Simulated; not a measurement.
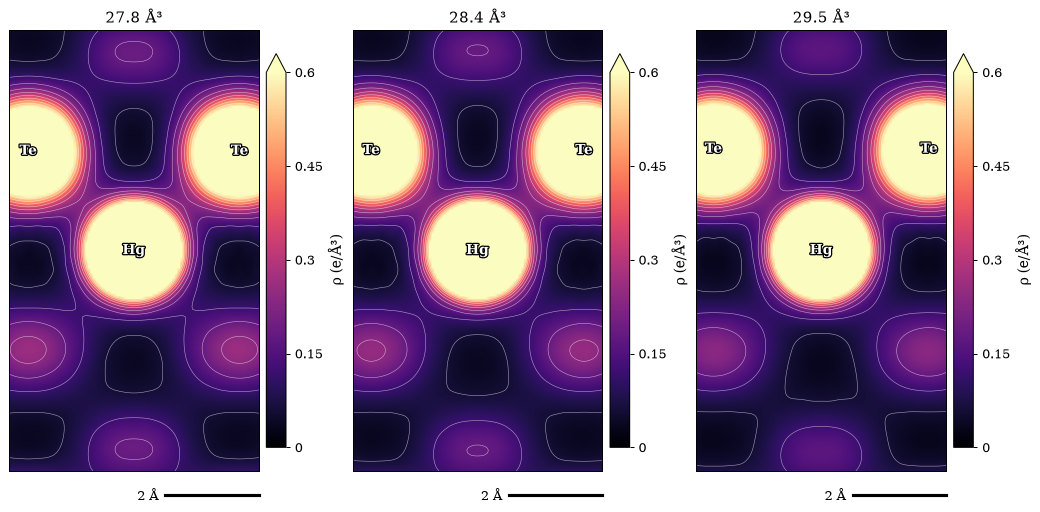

HgTe. The valence electron density of cells scaled evenly to different volumes (given per atom above each panel), on the (110) plane of each (indices in the axes of the cell below), at one length scale and on one colour scale.

A structure from a database of computed crystals, not necessarily the ambient phase.

Level of theory: Kohn-Sham DFT of a periodic cell, HSE06, built-in PAW.

The largest cell:

```
CELL_PARAMETERS angstrom
-3.08568 3.08568 1.57993
3.08568 -3.08568 1.57993
3.08568 3.08568 -1.57993
ATOMIC_POSITIONS crystal
Hg 0.75000 0.25000 0.50000
Te 0.00000 0.00000 0.00000
```

| volume (Å³/atom) | Hg–Te contact in the plane (Å) | ρ at its midpoint (e/Å³) | pressure (GPa) | 
| --- | --- | --- | --- |
| 27.77 | 3.101 | 0.235 | 0.1 | 
| 28.35 | 3.123 | 0.226 | −0.8 | 
| 28.93 | 3.144 | ? | ? | 
| 29.51 | 3.165 | 0.211 | −2.3 | 
| 30.09 | 3.185 | 0.204 | −2.9 | 

What values belong in the row with question marks?

Answer. Over the known rows ln ρ falls by 1.67 per Å of Hg–Te distance (a least-squares line), which gives 0.218 e/Å³ at 3.144 Å; the calculation gives 0.219 e/Å³. For the pressure, a straight line in volume between the neighbouring rows gives −1.5 GPa; the calculation gives −1.6.

Timing: 5 timed runs behind this (HSE06 single point; inputs of 2 atoms) needed 19 to 26 s of wall time each (median 22 s), on one NVIDIA H100 GPU, with 2 threads of AMD EPYC 7R13 (Zen 3). The hosts were shared, and the program was a development build.
